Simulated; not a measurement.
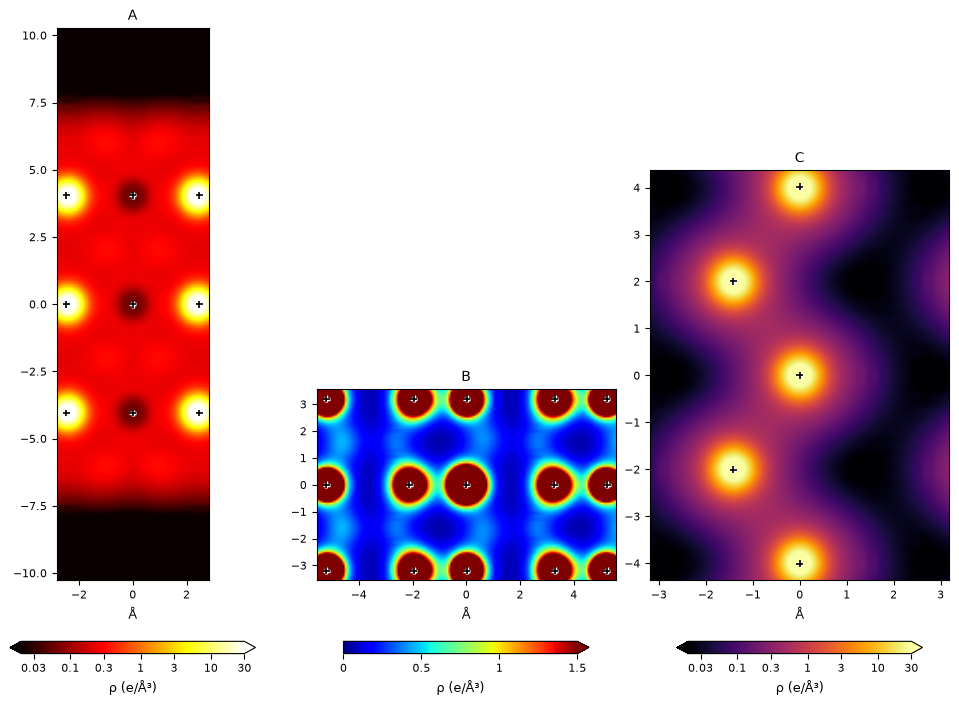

The valence charge density (pseudo) of 3 systems, each on a plane through atoms (crosses mark nuclei in the plane).

Method: DFT PBEsol, scalar-relativistic, plane waves, PAW.

System 1: Ge, the (110) plane of the conventional cell. Space group Fd-3m; a generated structure, not necessarily the stable one.

```xyz
8
Lattice="5.6757 0.0000 0.0000 0.0000 5.6757 0.0000 0.0000 0.0000 5.6757" Properties=species:S:1:pos:R:3 pbc="T T T"
Ge    2.8379    0.0000    0.0000
Ge    0.0000    2.8379    0.0000
Ge    0.0000    0.0000    2.8379
Ge    2.8379    2.8379    2.8379
Ge    4.2568    1.4189    1.4189
Ge    1.4189    4.2568    1.4189
Ge    1.4189    1.4189    4.2568
Ge    4.2568    4.2568    4.2568
```

System 2: InGa$_{15}$N$_{16}$, the (11̄0) plane of the conventional cell. Space group P3m1; a generated structure, not necessarily the stable one.

System 3: AlNi (slab), the (110) plane of the calculation cell, a cut from vacuum to vacuum. Not relaxed (largest force component 0.7 eV/Å); computed without spin polarisation.

```xyz
14
Lattice="2.8622 0.0000 0.0000 0.0000 4.0477 0.0000 0.0000 0.0000 27.1431" Properties=species:S:1:pos:R:3 pbc="T T T"
Al    0.0000    2.0239    7.4999
Ni    1.4311    0.0000    7.4999
Al    0.0000    0.0000    9.5240
Ni    1.4311    2.0239    9.5240
Al    0.0000    2.0239   11.5478
Ni    1.4311    0.0000   11.5478
Al    0.0000    0.0000   13.5716
Ni    1.4311    2.0239   13.5716
Al    0.0000    2.0239   15.5954
Ni    1.4311    0.0000   15.5954
Al    0.0000    0.0000   17.6192
Ni    1.4311    2.0239   17.6192
Al    0.0000    2.0239   19.6432
Ni    1.4311    0.0000   19.6432
```

Question: Match each panel to its system.

Answer: Panel A is system 3, AlNi: the plane holds Al and Ni. Al–Ni (2.48 Å): the density is about 0.31 e/Å³ at the midpoint. Panel B is system 2, InGa$_{15}$N$_{16}$: the plane holds In, Ga and N. Ga–N (1.95 Å): ρ at the midpoint is about 0.75 e/Å³. Panel C is system 1, Ge: the plane holds Ge. Ge–Ge (2.46 Å): ρ is about 0.5 e/Å³ halfway.

Timing: 3 timed runs behind this (inputs of 2 to 32 atoms) took 2.3 to 94 s of wall time each, on 1 to 8 threads of Intel Xeon 6975P-C (Granite Rapids). Among them: PBEsol single point, 94 s on one thread. Launch command of the longest: `dft run input.yaml --threads 1 --pin off --max-ram 2560MiB --backend cpu --events-out ev --progress --plain --runs-dir out`. The hosts were shared with other jobs. The program was a development build.
